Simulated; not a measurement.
Take the following structure.

```
K Cl
1.0
     4.46340    0.00000    0.00000
     0.00000    4.46340    0.00000
     0.00000    0.00000    6.31220
K Cl
2 2
Direct
  0.00000 0.00000 0.45049
  0.50000 0.50000 0.95049
  0.00000 0.00000 0.00000
  0.50000 0.50000 0.50000
```

Characterise the structure given above.

Answer. Formula: KCl. The space group is I4mm (No. 107); the lattice is body-centred tetragonal. Counting shared atoms by their share gives 2 K, 2 Cl, or 4 atoms. The polyhedra are KCl6 octahedra; they share corners and edges. The neighbours of K are six Cl in a distorted octahedral arrangement at 2.84 to 3.47 Å. Each Cl has six K in a distorted octahedral arrangement at 2.84 to 3.47 Å. The bonds build a three-dimensional framework.

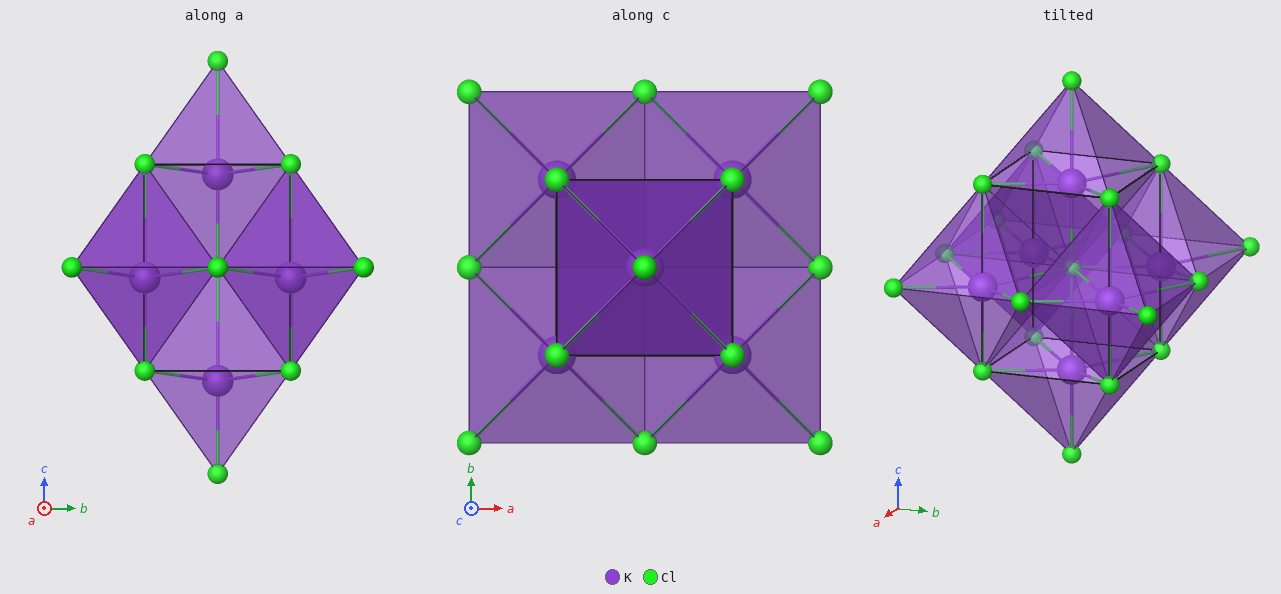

We look at a polyhedral model of the crystal along the a axis, along the c axis and slightly off an axis. Lines trace the edges of the conventional unit cell. Some neighbours outside the box are added.

It derives from a measured structure from the Crystallography Open Database. The cell was then strained or its atoms displaced on purpose. A calculation with the program used it as input.

The PBE single point behind this (2 atoms in its input) took 2 s of wall time on one thread (processor not recorded). The program was a development build.
